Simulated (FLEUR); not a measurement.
# A series of single points on Al₂Au

System: Al₂Au (3 atoms in the cell).
Method: Kohn-Sham DFT of a periodic cell, PBE, all-electron, no spin polarisation (FLEUR MaX-R8.1 (later development tree)).

The 5 runs differ only in the geometry, by an even scaling of the cell at fixed fractional positions. The structure derives from an entry of the Crystallography Open Database.

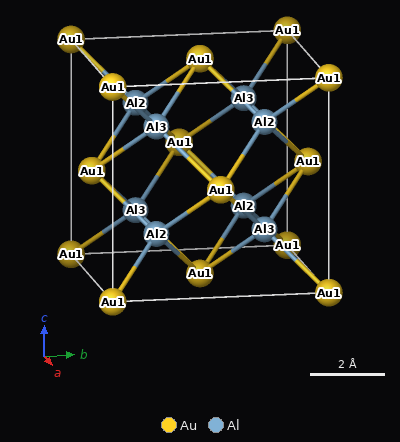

Figure 1. The structure of run 3 (ball-and-stick view of the cell 4 times as large as that of the calculation, set on its symmetry axes, seen slightly off an axis; atoms are numbered from 1 in the order of the input). An atom can appear more than once, as a periodic image.

## Input of run 3
```
<?xml version="1.0" encoding="UTF-8" standalone="no"?>
<fleurInput fleurInputVersion="0.39">
   <comment>
      Al2Au                                                                                               
   </comment>
   <calculationSetup>
      <cutoffs Kmax="4.73" Gmax="14.7" GmaxXC="14.7" numbands="0"/>
      <scfLoop itmax="60" minDistance="0.00001" maxIterBroyd="15" imix="Anderson" alpha="0.05" precondParam="0.0" spinf="2.0" sdNocoIR="T"/>
      <coreElectrons ctail="T" frcor="F" kcrel="0" coretail_lmax="0"/>
      <xcFunctional name="pbe" relativisticCorrections="F"/>
      <magnetism jspins="1"/>
      <soc l_soc="F" theta="0.0" phi="0.0" spav="F"/>
      <expertModes spex="0" secvar="F"/>
      <geometryOptimization l_f="F" forcealpha="1.0" forcemix="BFGS" epsdisp="0.00001" epsforce="0.00001"/>
      <ldaU l_linMix="F" mixParam="0.05" spinf="1.0"/>
   </calculationSetup>
   <cell>
      <bzIntegration valenceElectrons="41.0" mode="hist" fermiSmearingEnergy="0.00183747">
         <kPointListSelection listName="default-1"/>
         <!-- k-points included here -->
         <xi:include xmlns:xi="http://www.w3.org/2001/XInclude" href="kpts.xml"> </xi:include>
      </bzIntegration>
      <!-- symmetry operations included here -->
      <xi:include xmlns:xi="http://www.w3.org/2001/XInclude" href="sym.xml"> </xi:include>
      <bulkLattice scale="1.0000000000">
         <bravaisMatrix>
            <row-1>    0.0000000000000000     5.6691783737999994     5.6691783737999994</row-1>
            <row-2>    5.6691783737999994     0.0000000000000000     5.6691783737999994</row-2>
            <row-3>    5.6691783737999994     5.6691783737999994     0.0000000000000000</row-3>
         </bravaisMatrix>
      </bulkLattice>
   </cell>
   <atomSpecies>
      <species name="Gold (Au)" element="Au" atomicNumber="79">
         <mtSphere radius="2.34" gridPoints="801" logIncrement="0.017"/>
         <atomicCutoffs lmax="10" lnonsphr="10"/>
         <electronConfig flipSpins="F">
            <coreConfig>(1s1/2) (2s1/2) (2p1/2) (2p3/2) (3s1/2) (3p1/2) (3p3/2) (4s1/2) (3d3/2) (3d5/2) (4p1/2) (4p3/2) (4d3/2) (4d5/2) (4f5/2) (4f7/2)</coreConfig>
            <valenceConfig>(5s1/2) (5p1/2) (5p3/2) (6s1/2) (5d3/2) (5d5/2)</valenceConfig>
            <stateOccupation state="(6s1/2)" spinUp="0.500000" spinDown="0.500000"/>
         </electronConfig>
         <energyParameters s="6" p="6" d="5" f="5"/>
         <lo type="SCLO" l="0" n="5" eDeriv="0"/>
         <lo type="SCLO" l="1" n="5" eDeriv="0"/>
         <lo type="SCLO" l="1" n="5" eDeriv="1"/>
         <lo type="SCLO" l="2" n="5" eDeriv="2"/>
         <lo type="SCLO" l="3" n="5" eDeriv="2"/>
      </species>
      <species name="Aluminum (Al)" element="Al" atomicNumber="13">
         <mtSphere radius="2.07" gridPoints="705" logIncrement="0.016"/>
         <atomicCutoffs lmax="9" lnonsphr="9"/>
         <electronConfig flipSpins="F">
            <coreConfig>(1s1/2)</coreConfig>
            <valenceConfig>(2s1/2) (2p1/2) (2p3/2) (3s1/2) (3p1/2) (3p3/2)</valenceConfig>
            <stateOccupation state="(3p1/2)" spinUp="0.166667" spinDown="0.166667"/>
            <stateOccupation state="(3p3/2)" spinUp="0.333333" spinDown="0.333333"/>
         </electronConfig>
         <energyParameters s="3" p="3" d="3" f="4"/>
         <lo type="SCLO" l="0" n="2" eDeriv="0"/>
         <lo type="SCLO" l="1" n="2" eDeriv="0"/>
         <lo type="SCLO" l="2" n="3" eDeriv="2"/>
         <lo type="SCLO" l="3" n="4" eDeriv="2"/>
      </species>
   </atomSpecies>
   <atomGroups>
      <atomGroup species="Gold (Au)">
         <relPos label="                   1">.0000000000 .0000000000 .0000000000</relPos>
         <force calculate="T" relaxXYZ="TTT"/>
      </atomGroup>
      <atomGroup species="Aluminum (Al)">
         <relPos label="                   2">-1.000/4.000 -1.000/4.000 -1.000/4.000</relPos>
         <relPos label="                   3">1.000/4.000 1.000/4.000 1.000/4.000</relPos>
         <force calculate="T" relaxXYZ="TTT"/>
      </atomGroup>
   </atomGroups>
   <output dos="F" band="F" slice="F">
      <checks vchk="F" cdinf="F"/>
      <bandDOS minEnergy="-.5*Htr" maxEnergy="0.5*Htr" sigma="0.015" storeEVData="T"/>
      <vacuumDOS vacdos="F" integ="F" star="F" nstars="0" locx1="0.0" locy1="0.0" locx2="0.0" locy2="0.0" nstm="0" tworkf="0.0"/>
      <unfoldingBand unfoldBand="F" supercellX="1" supercellY="1" supercellZ="1"/>
      <plotting iplot="0" polar="F">
         <plot TwoD="T" vec1="  1.0  0.0  0.0" vec2="  0.0  1.0  0.0" vec3="  0.0  0.0  1.0" zero="  0.0  0.0  0.0" file="plot"/>
      </plotting>
      <chargeDensitySlicing numkpt="0" minEigenval="0.0" maxEigenval="0.0" nnne="0" pallst="F"/>
      <specialOutput eonly="F"/>
      <moessbauerParams electricFieldGradient="T" isomerShift="T" coreHyperfine="T" valenceHyperfine="T"/>
      <magneticCircularDichroism mcd="F" energyLo="-10.0" energyUp="0.0"/>
   </output>
  <!-- We include the file relax.xml here to enable relaxations (see documentation) -->
  <xi:include xmlns:xi="http://www.w3.org/2001/XInclude" href="relax.xml"> <xi:fallback/> </xi:include>
</fleurInput>
```

Command:
```bash
inpgen -f crystal.txt -profile fastHighL; fleur_MPI
```

Run 2 has the same physical settings and fractional positions; its lattice vectors (Å) are:
```
   0.000000    2.959454    2.959454
   2.959454    0.000000    2.959454
   2.959454    2.959454    0.000000
```

## Results, with one run withheld

```tsv
run	volume per atom (Å³)	free energy per atom, from the lowest run given (meV)
1	16.920	54.58
2	17.280	?
3	18.000	4.97
4	18.720	0.00
5	19.080	4.18
```

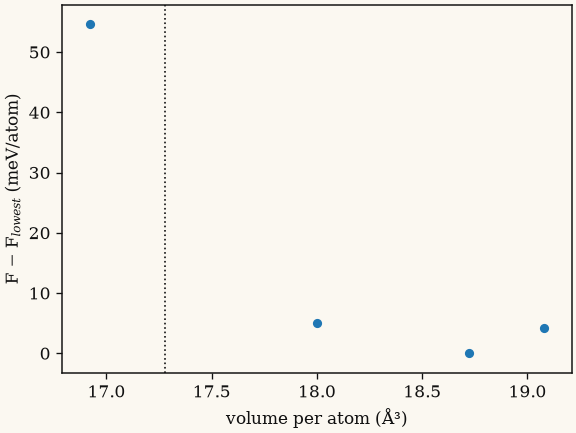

Figure 2. Free energy per atom of the runs given; the dotted line marks run 2.

Fit the runs given and predict run 2.

A quadratic polynomial in V^(−2/3) (the Birch–Murnaghan form), fitted to the 4 runs given, misses them by at most 0.09 meV per atom. With x = V^(−2/3) − 0.14480 Å⁻², it reads F = 2.3298 + 2829.9 x + 6.7991e+05 x² (meV per atom). At run 2 it gives 31.71 meV per atom, and the run itself gives 31.51. The fit has its minimum at 18.547 Å³ per atom, where V d²F/dV² gives 106 GPa: the bulk modulus at this level, since symmetry fixes the shape and the positions.

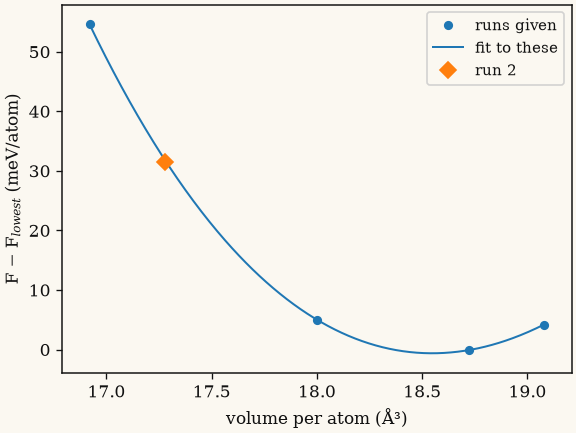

Figure 3. The fit and the withheld run.

## Output (run 2)
```
Welcome to FLEUR        (www.flapw.de)
      MaX-Release 8.1          (www.max-centre.eu)

 ========== k-point set info ==========
 Selected k-point list: default-1
 k-point list type: mesh
 8 x 8 x 8
 Number of k points: 29

 ------------Calculation Setup---------------------------
 Number of MPI-tasks      :            1
 Number of PE/node        :            1
 Number of OMP-threads    :            1
 Most efficient MPI parallelization for:
           1          29
 Additional eigenvalue parallelization possible
 Number of basis functions:          743
 Approximate size of matrices (H+S) per k-point:         0.008 GB
 --------------------------------------------------------

 Iteration:     1   Distance:      16.96867393 me/bohr^3

 Iteration:     2   Distance:      14.23670529 me/bohr^3

 Iteration:     3   Distance:       5.79778071 me/bohr^3

 Iteration:     4   Distance:       4.78307425 me/bohr^3

 Iteration:     5   Distance:       1.84382887 me/bohr^3

 Iteration:     6   Distance:       0.58812196 me/bohr^3

 Iteration:     7   Distance:       0.20334117 me/bohr^3

 Iteration:     8   Distance:       0.05660384 me/bohr^3

 Iteration:     9   Distance:       0.08751713 me/bohr^3

 Iteration:    10   Distance:       0.01463564 me/bohr^3

 Iteration:    11   Distance:       0.00328350 me/bohr^3

 Iteration:    12   Distance:       0.00174034 me/bohr^3

 Iteration:    13   Distance:       0.00027909 me/bohr^3

 Iteration:    14   Distance:       0.00009684 me/bohr^3

 Iteration:    15   Distance:       0.00000950 me/bohr^3

 ********************************************************************
 Run finished successfully
 Stop message:
   all done
 ********************************************************************
```

Notes: Spin–orbit coupling is left out, which matters for Au.

Time and hardware: 5 timed runs behind this (PBE equation of state; inputs of 3 atoms) needed 82 s to 1.8 min of wall time each (median 97 s), on one thread of Arm Neoverse V2. The hosts were shared with other jobs.
